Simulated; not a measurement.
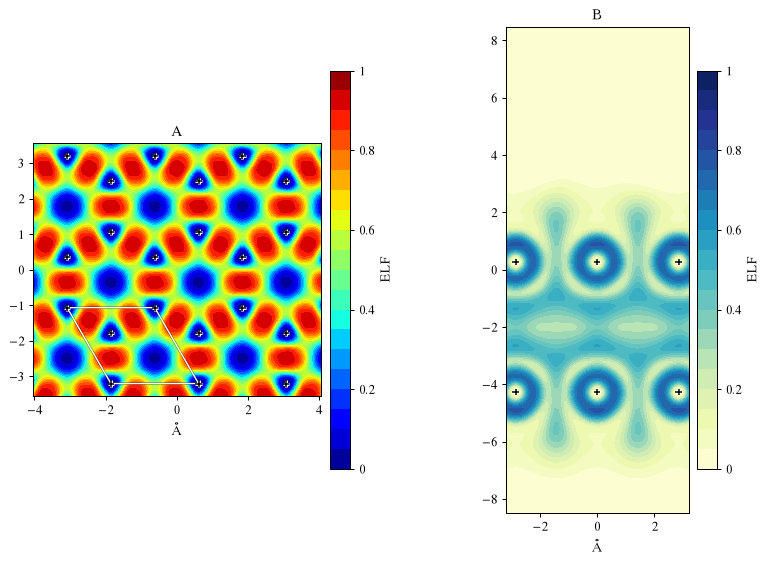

The ELF of 2 systems, each on a plane through atoms (crosses mark nuclei in the plane).

All numbers below come from DFT PBE+D3(BJ), scalar-relativistic, plane waves, PAW.

System 1: Ta₆H (slab), the (100) plane of the calculation cell, a cut from vacuum to vacuum. 

```
CELL_PARAMETERS angstrom
5.68969 0.00000 0.00000
-1.89656 5.36430 0.00000
0.00000 0.00000 23.03872
ATOMIC_POSITIONS crystal
Ta 0.25000 0.25000 0.34724
Ta 0.25000 0.75000 0.34724
Ta 0.75000 0.25000 0.34724
Ta 0.75000 0.75000 0.34724
Ta 0.49997 0.49991 0.44583
Ta 0.49995 0.99991 0.44582
Ta 0.00005 0.50002 0.44583
Ta 0.00007 0.99998 0.44583
Ta 0.74996 0.74991 0.54435
Ta 0.75010 0.25018 0.54432
Ta 0.24974 0.74985 0.54433
Ta 0.25002 0.24996 0.54434
H 0.85051 0.55013 0.68644
H 0.82674 0.55349 0.71859
```

System 2: C, the (001) plane of the conventional cell. Space group P6/mmm; a cell that goes back to a database of computed crystals (as listed there, or changed since), not necessarily the ambient phase.

```xyz
2
Lattice="2.4647 0.0000 0.0000 -1.2324 2.1345 0.0000 0.0000 0.0000 3.5674" Properties=species:S:1:pos:R:3 pbc="T T T"
C     0.0000    1.4230    0.0000
C     1.2324    0.7115    0.0000
```

Q: Match each panel to its system.

A: Panel A is system 2, C: the plane holds C. C–C (1.42 Å): the ELF peaks at about 0.95 between the atoms. Panel B is system 1, Ta₆H: the plane holds Ta. Ta–Ta (2.84 Å): the ELF is about 0.35 at the midpoint.

Wall time of the runs: PBE+D3(BJ) cell relaxation (2 atoms), 27 s on 4 threads of AMD EPYC 7B13 (Zen 3); PBE+D3(BJ) relaxation (14 atoms), 7 min on 4 threads of Intel Xeon at 2.5 GHz (Skylake/Cascade Lake). Launch command of the longer: `dft run input.yaml --threads 4 --pin off --max-ram 10240MiB --backend cpu --events-out ev --progress --plain --runs-dir out`. Each time covers all that its run computed. The hosts were shared with other jobs. The program was a development build.
